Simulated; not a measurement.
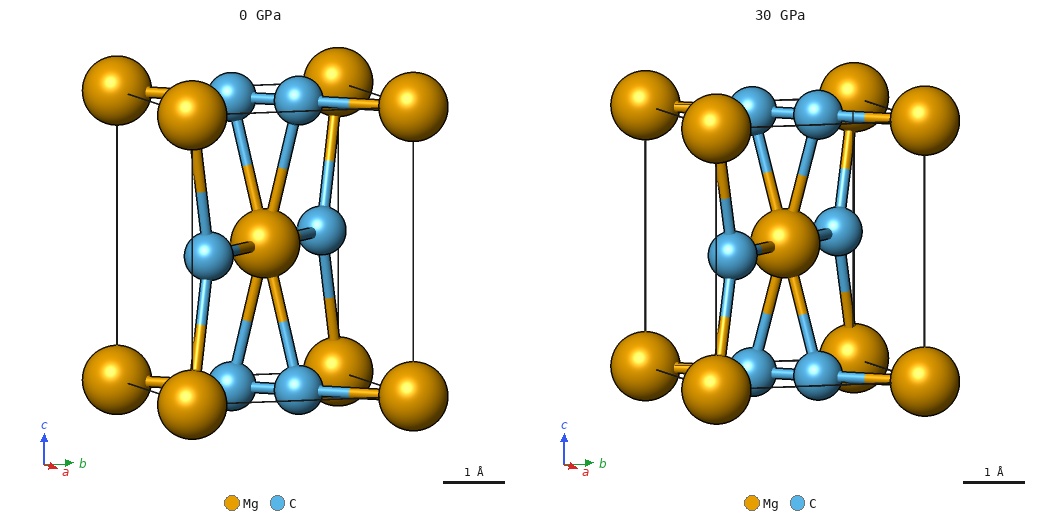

MgC2, space group P4₂/mnm (No. 136), relaxed (cell and atoms) under a series of hydrostatic pressures; the conventional cell is drawn at the lowest and the highest, to one scale (sticks follow a distance rule). The start was a structure listed in the Materials Project. It needn't be the stable form of this composition.

Alike in all runs: unnamed code; functional LDA; potentials built-in PAW; cutoff 420 eV; k mesh 5 × 5 × 5 on the run's cell of 6 atoms; occupations fermi-dirac, width 0.05 eV; no spin polarisation; no spin-orbit coupling.

| pressure (GPa) | volume (Å³/atom) | a (Å) | c (Å) |
| --- | --- | --- | --- |
| 0.0 | 12.171 | 3.884 | 4.841 |
| 2.0 | ? | ? | ? |
| 5.0 | 11.549 | 3.834 | 4.713 |
| 10.0 | 11.062 | 3.792 | 4.617 |
| 20.0 | 10.319 | 3.720 | 4.474 |
| 30.0 | 9.761 | 3.662 | 4.367 |

**Fit a third-order Birch-Murnaghan equation to the rows given and use it to fill in the volume that is left out.**

The fit gives V0 = 12.17 Å³/atom, B0 = 86 GPa and B0′ = 4.2, which puts the volume at 2.0 GPa at 11.90 Å³/atom. The run gave volume 11.901 Å³/atom; a 3.863 Å; c 4.785 Å.

**Which axis yields most up to 30 GPa?**

The c axis: a −5.7 %, c −9.8 %, against −19.8 % in volume.

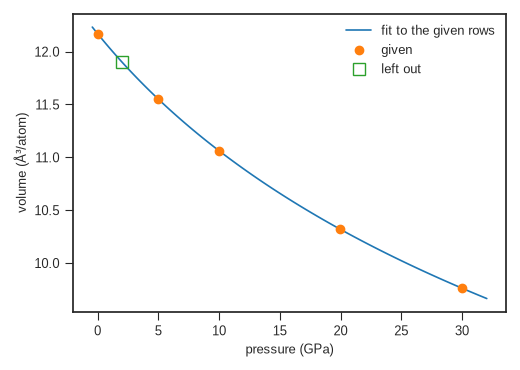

Volume against pressure, with the fit. The structure was kept in its own symmetry, so a change to another phase within this range wouldn't be seen. The gaps aren't listed, since this mesh can miss the band edges.

Caveat: the plane-wave basis is chosen anew once the cell has moved, so the energies of steps on either side of that aren't comparable; the pressure holds a Pulay correction of +0.4 GPa for the finite cutoff.

Cost: 6 timed runs behind this (LDA cell relaxation; inputs of 6 atoms) took 6.5 to 14 s of wall time each (median 10 s), on 2 threads of Intel Xeon at 2.7 GHz. Launch command: `dft run input.yaml --threads 2 --pin off --max-ram 5632MiB --backend cpu --events-out ev --progress --plain --runs-dir out`. The hosts were shared, so the times are rough. The program was a development build.
